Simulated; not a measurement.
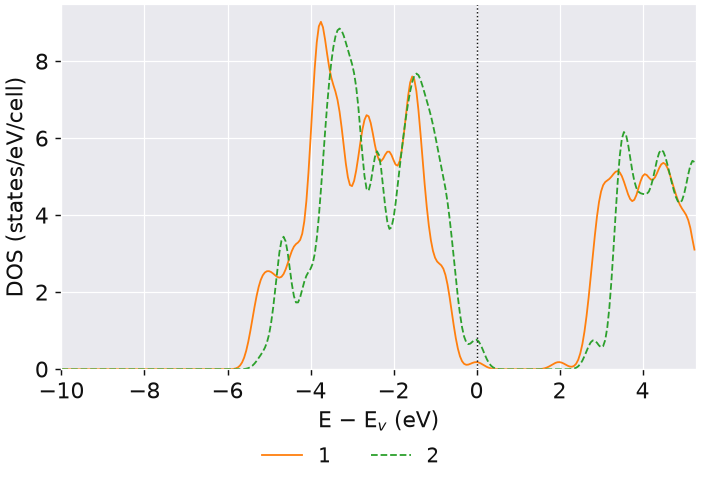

Densities of states of two runs on HfBrN, space group Pmmn, 6 atoms in the cell, each from its own valence-band top, built from the levels of each run's k mesh with Gaussians 0.4 eV wide, which blur the band edges.

Input of the base run:

```
crystal:
  lattice:
    - [4.089776, 0.0, 0.0]
    - [0.0, 3.537783, 0.0]
    - [0.0, 0.0, 8.587884]
  atoms:
    - { symbol: Br, position: [0.25, 0.25, 0.3393] }
    - { symbol: Br, position: [0.75, 0.75, 0.6607] }
    - { symbol: "N", position: [0.25, 0.25, 0.959] }
    - { symbol: "N", position: [0.75, 0.75, 0.041] }
    - { symbol: Hf, position: [0.25, 0.75, 0.1] }
    - { symbol: Hf, position: [0.75, 0.25, 0.9] }
  symmetry: { tolerance: 0.0003 }
kpoints:
  mp_grid: { grid: [5, 5, 2], shift: [0, 0, 0] }
magnetization:
  spin_polarized: false
scf:
  occupations: { method: fermi_dirac }
hamiltonian:
  pseudopotentials: { kind: paw }
  xc: pbesol
basis:
  ecutwfc: 420
output:
  forces: true
  stress: true
  eigenvalues: true
  write_density: true
  write_potential: true
  elf: true
  volumetric_format: npy
```

Run as:
```bash
dft run input.yaml --threads 1 --pin off --max-ram 2560MiB --backend cpu --events-out ev --progress --plain --runs-dir out
```

The second run changes kpoints.mp_grid.shift from [0, 0, 0] to [0.5, 0.5, 0.5].

### Which curve is the changed run?

Curve 2. The base run has a gap of 1.98 eV on its mesh; the changed run has a gap of 2.81 eV on its mesh. The shifted mesh leaves out Γ and other symmetric points, so it misses a band edge and overstates the gap. The free energy falls by 3.6 meV an atom.

On the base run: The atoms aren't at rest in this cell (largest force 0.4 eV/Å), so the relaxed material can differ. Spin-orbit coupling is left out, which matters for Hf.

Timing: of two timed runs behind this (inputs of 6 atoms), the shorter needed 2 s of wall time and the longer 3 s, on one thread of AMD EPYC 9R45 (Zen 5). The hosts were shared, and the program was a development build.
